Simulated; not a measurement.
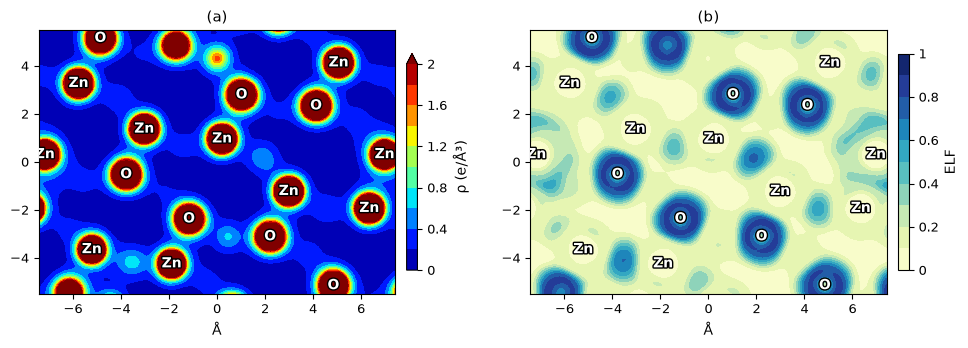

*Zn17O15 (cell charge −2, with a compensating background) (cell with a defect). (a) valence electron density; (b) ELF on the (111) plane of the calculation cell.*

Method: DFT PBE, scalar-relativistic, plane waves, PAW.

Core electrons are frozen (PAW), and the valence fields are smoothed inside the atomic spheres.

```xyz
32
Lattice="-5.6085 -5.6085 0.0000 5.6085 -5.6085 0.0000 0.0000 5.6085 6.5582" Properties=species:S:1:pos:R:3 pbc="T T T"
Zn    1.1934   -4.6056    1.6396
Zn    0.9459   -4.5775    5.0495
Zn   -4.4342   -4.8247    1.6396
Zn    0.9459    1.0309    4.7879
Zn   -1.0028   -6.8019    1.6396
Zn    4.5775   -0.9459    5.0495
Zn   -0.7838   -1.1742    1.6396
Zn   -1.0309   -0.9459    4.7879
Zn   -2.0484   -3.5601    6.3217
Zn    3.5601   -3.5600    3.5157
Zn   -1.6775   -3.9309    0.0628
Zn   -1.6775   -3.9309    3.2163
Zn   -3.8867   -1.7217    6.4187
Zn    1.7217   -1.7217    3.4187
Zn    1.8550   -7.4635    0.0567
Zn   -3.7534   -1.8550    3.2224
Zn    4.4722   -4.4722    1.6396
O    -1.0610    1.0610    4.8791
O    -0.8938   -4.7146    1.6396
O    -1.0610   -4.5475    4.9583
O     1.2657   -1.2657    1.6396
O     0.9942   -0.9942    5.0450
O     1.0501   -6.6586    1.6396
O    -4.6144   -0.9941    4.7924
O    -1.8706   -1.5437    6.4279
O     3.7378   -1.5437    3.4094
O    -1.7184   -1.9129    0.0355
O    -1.7184   -1.9129    3.2436
O     1.5437    1.8706    6.4279
O     1.5437   -3.7378    3.4094
O    -3.6955   -3.8900    0.0355
O    -3.6955   -3.8900    3.2436
```

Q: Interpret the plot.

A: The section cuts through Zn and O sites. Atoms just off the plane (Zn, 0.6 Å away and O, 0.3 Å away) can leave unmarked features too. Zn–O (2.01 Å): ρ at the midpoint is about 0.55 e/Å³; the ELF peaks at about 0.85 in the valence shell of O, 0.6 Å from its nucleus, and is about 0.25 at the midpoint; no localised pair shows between them. Zn–O (2.01 Å): the density is about 0.55 e/Å³ at the midpoint; the ELF peaks at about 0.85 in the valence shell of O, 0.6 Å from its nucleus, and is about 0.25 at the midpoint; no shared electron pair shows on this line. Zn–O (2.09 Å): ρ is about 0.46 e/Å³ halfway; the ELF peaks at about 0.85 in the valence shell of O, 0.6 Å from its nucleus, and is about 0.20 at the midpoint: no localised pair shows between them. Between the atoms the lowest density in this plane is 0.02 e/Å³.

Run time: the PBE relaxation behind this (32 atoms in its input) took 88 s on 4 threads of Arm Neoverse V1, with a peak memory of 1.8 GiB. The command was `dft run input.yaml --threads 4 --pin off --max-ram 10240MiB --backend cpu --events-out ev --progress --plain --runs-dir out`. The host was shared, and the program was a development build.
